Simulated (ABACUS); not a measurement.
Run report: Ti, geometry relaxation (part 1 of 2)

System: Ti (Im-3m, 1 atom in the cell).
Method: Kohn-Sham DFT of a periodic cell, TASK, SG15 ONCV 1.2 PBE (ABACUS 3.10.1).

The structure derives from an entry of the Crystallography Open Database. The run did not end well.

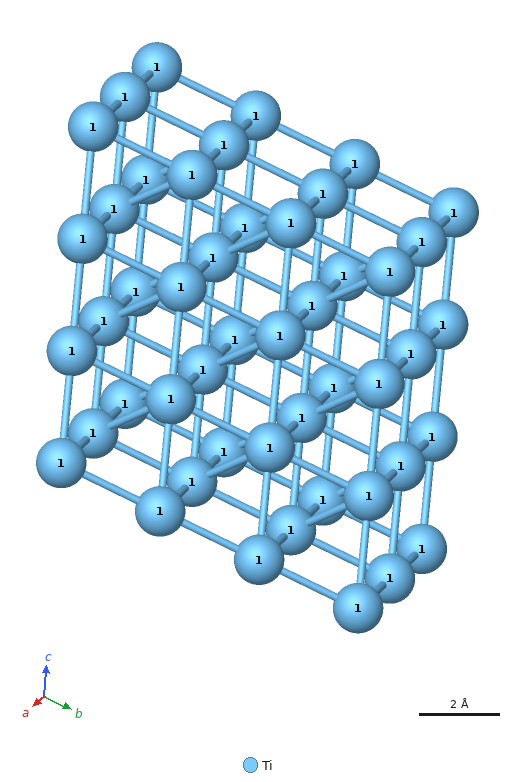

*The starting structure (ball-and-stick view of the cell of the calculation, repeated 2 × 3 × 3, seen slightly off an axis; atoms are numbered from 1 in the order of the input).*

The input:
```python
"""Relaxation by an ASE optimiser with ABACUS as a small file-based calculator."""
import re
import subprocess
import numpy as np
from ase.calculators.calculator import Calculator, all_changes
from ase.filters import FrechetCellFilter
from ase.io import read
from ase.optimize import BFGSLineSearch
from ase.stress import full_3x3_to_voigt_6_stress
from ase.units import Bohr, GPa

atoms = read("Ti.cif")
atoms = atoms[(-atoms.numbers).argsort(kind="stable")]  # ABACUS lists atoms element by element
pseudo = {'Ti': 'Ti_ONCV_PBE-1.2.upf'}
orbital = {}
magmoms = None
kmesh = [7, 7, 7]
params = {
    'suffix': 'Ti',
    'calculation': 'scf',
    'basis_type': 'pw',
    'pseudo_dir': './',
    'symmetry': 1,
    'dft_functional': 'MGGA_X_TASK+LDA_C_PW',
    'ecutwfc': 97,
    'pseudo_rcut': 10,
    'nspin': 1,
    'nbands': 10,
    'ks_solver': 'dav',
    'smearing_method': 'fd',
    'smearing_sigma': 0.00367493,
    'scf_thr': 1e-08,
    'scf_nmax': 100,
    'mixing_type': 'broyden',
    'mixing_beta': 0.7,
    'cal_force': 1,
    'cal_stress': 1,
    'mixing_tau': 1,
    'kpar': 4,
}


def write_input(atoms):
    symbols = atoms.get_chemical_symbols()
    elements = list(dict.fromkeys(symbols))
    lines = ["ATOMIC_SPECIES"] + [f"{e} {atoms.get_masses()[symbols.index(e)]:.4f} {pseudo[e]}" for e in elements]
    if orbital:
        lines += ["", "NUMERICAL_ORBITAL"] + [orbital[e] for e in elements]
    lines += ["", "LATTICE_CONSTANT", f"{1 / Bohr:.10f}", "", "LATTICE_VECTORS"]
    lines += [" ".join(f"{x:.10f}" for x in v) for v in atoms.cell]
    lines += ["", "ATOMIC_POSITIONS", "Direct"]
    for e in elements:
        lines += ["", e, "0.0", str(symbols.count(e))]
        for i, p in enumerate(atoms.get_scaled_positions(wrap=False)):
            if symbols[i] == e:
                mag = "" if magmoms is None else " mag " + " ".join(str(x) for x in (magmoms[i] if isinstance(magmoms[i], list) else [magmoms[i]]))
                lines.append(" ".join(f"{x:.10f}" for x in p) + " 1 1 1" + mag)
    open("STRU", "w").write("\n".join(lines) + "\n")
    open("KPT", "w").write("K_POINTS\n0\nGamma\n%d %d %d 0 0 0\n" % tuple(kmesh))
    open("INPUT", "w").write("INPUT_PARAMETERS\n" + "".join(f"{k:<20s}{v}\n" for k, v in params.items()))


class Abacus(Calculator):
    implemented_properties = ["energy", "free_energy", "forces", "stress"]

    def calculate(self, atoms=None, properties=("energy",), system_changes=all_changes):
        super().calculate(atoms, properties, system_changes)
        write_input(self.atoms)
        subprocess.run(['mpirun', '-np', '4', 'abacus'], check=True)
        log = open("OUT.Ti/running_scf.log").read()
        if "charge density convergence is achieved" not in log:
            raise RuntimeError("SCF not converged")
        rows = lambda title, n: np.array([l.split()[-3:] for l in log.split(title)[-1].split("\n")[2:2 + n]], float)
        energy = float(re.findall(r"FINAL_ETOT_IS (\S+)", log)[-1])
        stress = -rows("TOTAL-STRESS", 3) / 10 * GPa  # ABACUS prints kbar, compression positive
        self.results = dict(energy=energy, free_energy=energy, forces=rows("TOTAL-FORCE", len(self.atoms)), stress=full_3x3_to_voigt_6_stress(stress))


atoms.calc = Abacus()
opt = BFGSLineSearch(FrechetCellFilter(atoms), logfile="opt.log", trajectory="relax.traj")
print("optimiser converged:", opt.run(fmax=0.01, steps=60))
```

File Ti.cif:
```
data_Ti
_cell_length_a 2.84229538
_cell_length_b 2.84229538
_cell_length_c 2.84229538
_cell_angle_alpha 109.47122063
_cell_angle_beta 109.47122063
_cell_angle_gamma 109.47122063
_space_group_name_H-M_alt 'P1'
_space_group_name_Hall 'P 1'
_space_group_IT_number 1
loop_
_space_group_symop_operation_xyz
'x,y,z'
loop_
_atom_site_label
_atom_site_type_symbol
_atom_site_symmetry_multiplicity
_atom_site_Wyckoff_symbol
_atom_site_fract_x
_atom_site_fract_y
_atom_site_fract_z
_atom_site_occupancy
Ti1 Ti 1 a 0.0000000000 0.0000000000 0.0000000000 1
```

File INPUT:
```
INPUT_PARAMETERS
suffix              Ti
calculation         scf
basis_type          pw
pseudo_dir          ./
symmetry            1
dft_functional      MGGA_X_TASK+LDA_C_PW
ecutwfc             97
pseudo_rcut         10
nspin               1
nbands              10
ks_solver           dav
smearing_method     fd
smearing_sigma      0.00367493
scf_thr             1e-08
scf_nmax            100
mixing_type         broyden
mixing_beta         0.7
cal_force           1
cal_stress          1
mixing_tau          1
kpar                4
```

File STRU:
```
ATOMIC_SPECIES
Ti 47.8670 Ti_ONCV_PBE-1.2.upf

LATTICE_CONSTANT
1.8897261258

LATTICE_VECTORS
3.0116642377 0.0000000197 0.0000000114
-1.0038880606 2.8385985985 0.0004156914
-1.0038880802 -1.4189393016 2.4584340744

ATOMIC_POSITIONS
Direct

Ti
0.0
1
0.0000000000 0.0000000000 0.0000000000 1 1 1
```

File KPT:
```
K_POINTS
0
Gamma
7 7 7 0 0 0
```

Command:
```bash
OMP_NUM_THREADS=1 python run_abacus.py > log
```

Output:
```
ABACUS v3.10.1

               Atomic-orbital Based Ab-initio Computation at UStc

 ------------------------------------------------------------------------------------

 READING GENERAL INFORMATION
                           global_out_dir = OUT.Ti/
                           global_in_card = INPUT
                               pseudo_dir = ./
                              orbital_dir =
                                    DSIZE = 4
                                    GSIZE = 1

 READING UNITCELL INFORMATION
                                    ntype = 1
                  lattice constant (Bohr) = 1.88973
              lattice constant (Angstrom) = 1

 READING ATOM TYPE 1
                               atom label = Ti
                      L=0, number of zeta = 1
                      L=1, number of zeta = 1
                      L=2, number of zeta = 1
             number of atom for this type = 1

                        TOTAL ATOM NUMBER = 1
DIRECT COORDINATES
    atom                   x                   y                   z     mag                  vx                  vy                  vz
taud_Ti1            0.0000000000        0.0000000000        0.0000000000  0.0000        0.0000000000        0.0000000000        0.0000000000

                          Volume (Bohr^3) = 141.841
                             Volume (A^3) = 21.0187

 Lattice vectors: (Cartesian coordinate: in unit of a_0)
             +3.01166           +1.97e-08           +1.14e-08
             -1.00389             +2.8386        +0.000415691
             -1.00389            -1.41894            +2.45843
 Reciprocal vectors: (Cartesian coordinate: in unit of 2 pi/a_0)
            +0.332042           +0.117399           +0.203347
         -3.07379e-09           +0.352257           +0.203313
         -1.53919e-09        -5.95629e-05           +0.406729
 The esolver type has been set to : ksdft_pw

                PAO radial cut off (Bohr) = 10

 Read in pseudopotential file is Ti_ONCV_PBE-1.2.upf
                     pseudopotential type = NC
          exchange-correlation functional = PBE
                 nonlocal core correction = 0
                        valence electrons = 12
                                     lmax = 2
                           number of zeta = 0
                     number of projectors = 6
                           L of projector = 0
                           L of projector = 0
                           L of projector = 1
                           L of projector = 1
                           L of projector = 2
                           L of projector = 2
 XC functional updated to : MGGA_X_TASK+LDA_C_PW
          exchange-correlation functional = MGGA_X_TASK+LDA_C_PW
     initial pseudo atomic orbital number = 0

 SETUP THE ELECTRONS NUMBER
            electron number of element Ti = 12
      total electron number of element Ti = 12
            AUTOSET number of electrons:  = 12
                           occupied bands = 6
                                   NBANDS = 10
                                   NLOCAL = 9

%%%%%%%%%%%%%%%%%%%%%%%%%%%%%%%%%%%%%%%%%%%%%%%%%%%%%%%%%%%%%%%%%%%%%%%%%%%%%%%%%%%%%%%%%%%%%%%%%%%%%%%%%%
 Warning: the number of valence electrons in pseudopotential > 4 for Ti: [Ar] 3d2 4s2
 Pseudopotentials with additional electrons can yield (more) accurate outcomes, but may be less efficient.
 If you're confident that your chosen pseudopotential is appropriate, you can safely ignore this warning.
%%%%%%%%%%%%%%%%%%%%%%%%%%%%%%%%%%%%%%%%%%%%%%%%%%%%%%%%%%%%%%%%%%%%%%%%%%%%%%%%%%%%%%%%%%%%%%%%%%%%%%%%%%

 SETUP THE PLANE WAVE BASIS
 energy cutoff for charge/potential (unit:Ry) = 388
            fft grid for charge/potential = [ 36, 36, 36 ]
                        fft grid division = [ 1, 1, 1 ]
        big fft grid for charge/potential = [ 36, 36, 36 ]
                                     nbxx = 46656
                                     nrxx = 46656

 SETUP PLANE WAVES FOR CHARGE/POTENTIAL
                    number of plane waves = 18245
                         number of sticks = 941

 PARALLEL PW FOR CHARGE/POTENTIAL
     PROC   COLUMNS(POT)             PW
        1            941          18245
 --------------- sum -------------------
        1            941          18245
                            number of |g| = 9097
                                  max |g| = 35.0854
                                  min |g| = 0

----------- Double Check Mixing Parameters Begin ------------
mixing_type: broyden
mixing_beta: 0.7
mixing_gg0: 1
mixing_gg0_min: 0.1
mixing_ndim: 8
----------- Double Check Mixing Parameters End ------------

 LATTICE VECTORS: (CARTESIAN COORDINATE: IN UNIT OF A0)
             +3.01166           +1.97e-08           +1.14e-08
             -1.00389             +2.8386        +0.000415691
             -1.00389            -1.41894            +2.45843
                       right hand lattice = 1
                                   NORM_A = 3.01166
                                   NORM_B = 3.01089
                                   NORM_C = 3.01083
                           ALPHA (DEGREE) = 109.453
                           BETA  (DEGREE) = 109.477
                           GAMMA (DEGREE) = 109.476

 The lattice vectors have been changed (STRU_SIMPLE.cif)

(for optimal symmetric configuration:)
                             BRAVAIS TYPE = 14
                     BRAVAIS LATTICE NAME = 14. Triclinic cell
                                    ibrav = 14
                                    IBRAV = 14
                                  BRAVAIS = TRICLINIC CELL
                       LATTICE CONSTANT A = 3.01089
                                B/A RATIO = 1.63279
                                C/A RATIO = 1.91524
                               COS(ALPHA) = 2.50697e-05
                                COS(BETA) = 0.522363
                               COS(GAMMA) = 0.816407
Original cell was already a primitive cell.
                        ROTATION MATRICES = 2
              PURE POINT GROUP OPERATIONS = 2
                   SPACE GROUP OPERATIONS = 2
                                       C2 = 0
                                       C3 = 0
                                       C4 = 0
                                       C6 = 0
                                       S1 = 0
                                       S3 = 0
                                       S4 = 0
                                       S6 = 0
                              POINT GROUP = S_2
                                       C2 = 0
                                       C3 = 0
                                       C4 = 0
                                       C6 = 0
                                       S1 = 0
                                       S3 = 0
                                       S4 = 0
                                       S6 = 0
               POINT GROUP IN SPACE GROUP = S_2
```

Hardware: the TASK cell relaxation behind this was stopped at its time limit on 4 MPI ranks of Intel Xeon Platinum 8488C (Sapphire Rapids).
